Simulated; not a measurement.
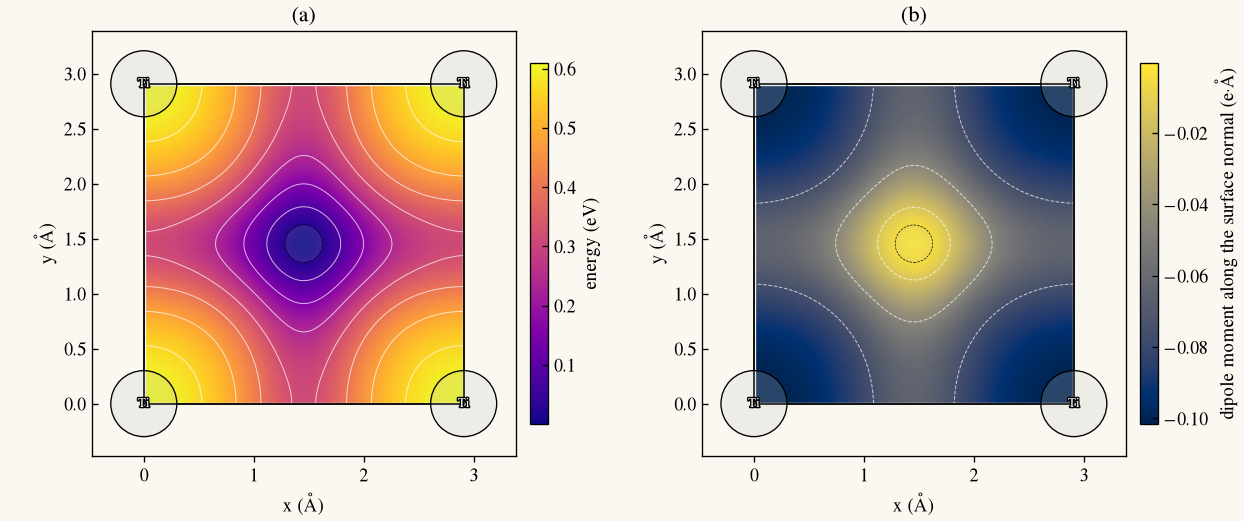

Cl on a Ti(100) slab cut from the Fm-3m phase, its upper half relaxed before the scan (12 atoms of substrate and one adsorbate in a 2 × 2 cell). Cl is moved over the surface cell; relaxed at each place: the height of the adsorbate's atoms; substrate rigid; the origin of the map has the adsorbate above Ti9. Places are given modulo a cell vector. The map is drawn in real space over the plane of the surface. Grid: 6 × 6 points; 10 points were computed and 26 follow by symmetry. Places are given in fractions of the 1 × 1 surface cell. All energies are given in eV relative to the lowest grid point. These are results of DFT PBE, scalar-relativistic, plane waves, PAW, not measurements. Settings: cutoff 420 eV, k-mesh 5×5×1, gaussian smearing 0.1 eV, no spin polarisation.

Panel (a) is the energy; panel (b) is the computed dipole moment along the surface normal, in e·Å.

The picture shows a smooth colour map with a few white contour lines, labelled circles for the atoms of the top layer and small ones for the second layer, the outline of one cell of the plane. Between grid points the surface is interpolated.

**How does the dipole moment along the surface normal vary over the map, and what is it at the lowest grid point?**

It runs from −0.10 e·Å at the top site over a surface Ti atom, (0/6, 0/6) of the cell vectors to 0.00 e·Å at a fourfold hollow over a second-layer Ti atom, (3/6, 3/6) of the cell vectors. At the lowest grid point, a fourfold hollow over a second-layer Ti atom, (3/6, 3/6) of the cell vectors, it is 0.00 e·Å.

PAW datasets: the set soft_1.

Time and hardware: a run of the calculation behind this (13 atoms in its input) took 7.4 min on 4 threads of Arm Neoverse V2. The command was `dft run input.yaml --threads 4 --pin off --max-ram 12288MiB --backend cpu --events-out ev --progress --plain --runs-dir out`. The host was shared, so the time is rough. The program was a development build.
